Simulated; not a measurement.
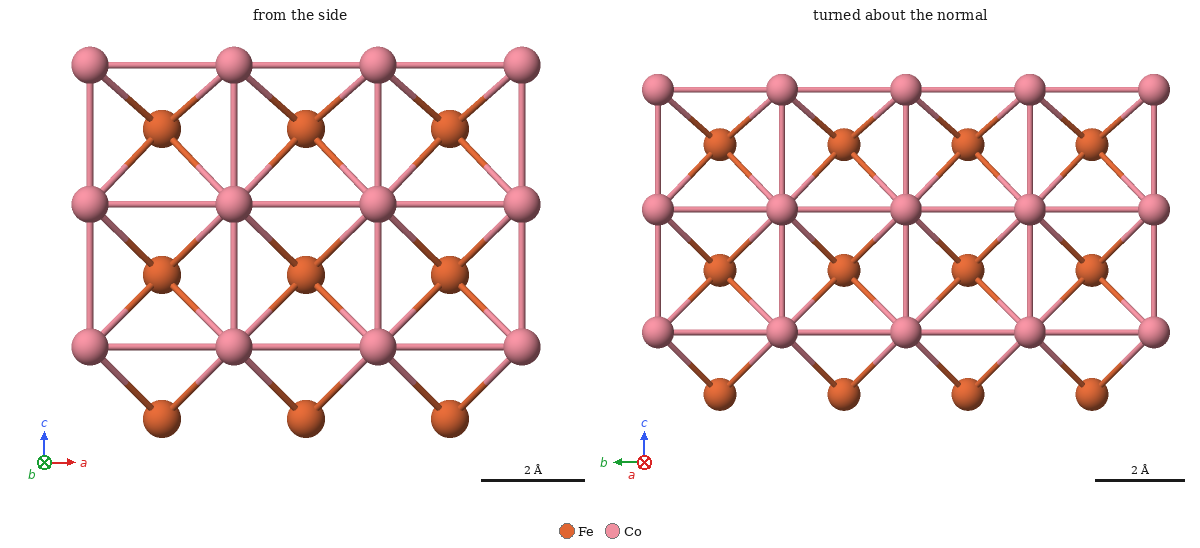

A ball-and-stick picture of a periodic slab, seen from the side and turned about the normal. The surface normal points up in side views; the vacuum is left out. 3×4 cells are drawn in the plane, with atoms at the edges repeated.

The cell holds 3 Fe, 3 Co. The slab was cut from bulk FeCo (Pm-3m).

> Give the termination of both faces.

The top face ends in Co, the bottom face in Fe. The faces differ, so the slab can carry a dipole.

> What is the thickness of the slab?

About 7 Å from the lowest to the highest atom.

> Go down through the slab and list the planes.

Six planes: Co / Fe / Co / Fe / Co / Fe.

> What facet is shown?

(1 0 0).

All computed values are from the program, DFT PBEsol, scalar-relativistic, plane waves, PAW. Settings: plane waves to 420 eV, a 10×10×1 mesh of k-points, Gaussian smearing of 0.1 eV, collinear spins.

> How large is the work function at the top and at the bottom?

4.22 eV at the top and 4.05 eV at the bottom.

The structure comes from a structure based on an entry of the Crystallography Open Database, from which, or from its relaxed cell, a slab was cut. The atoms were relaxed in a fixed cell with DFT PBEsol, scalar-relativistic, plane waves, PAW, but for three held in place.

Run time: a run of the PBEsol relaxation behind this (6 atoms in its input) took 2.6 min on 2 threads of Intel Xeon Platinum 8259CL (Skylake/Cascade Lake), with a peak memory of 0.79 GiB. Command: `dft run input.yaml --threads 2 --pin off --max-ram 5120MiB --backend cpu --events-out ev --progress --plain --runs-dir out`. The host was shared, so the time is rough. The program was a development build.
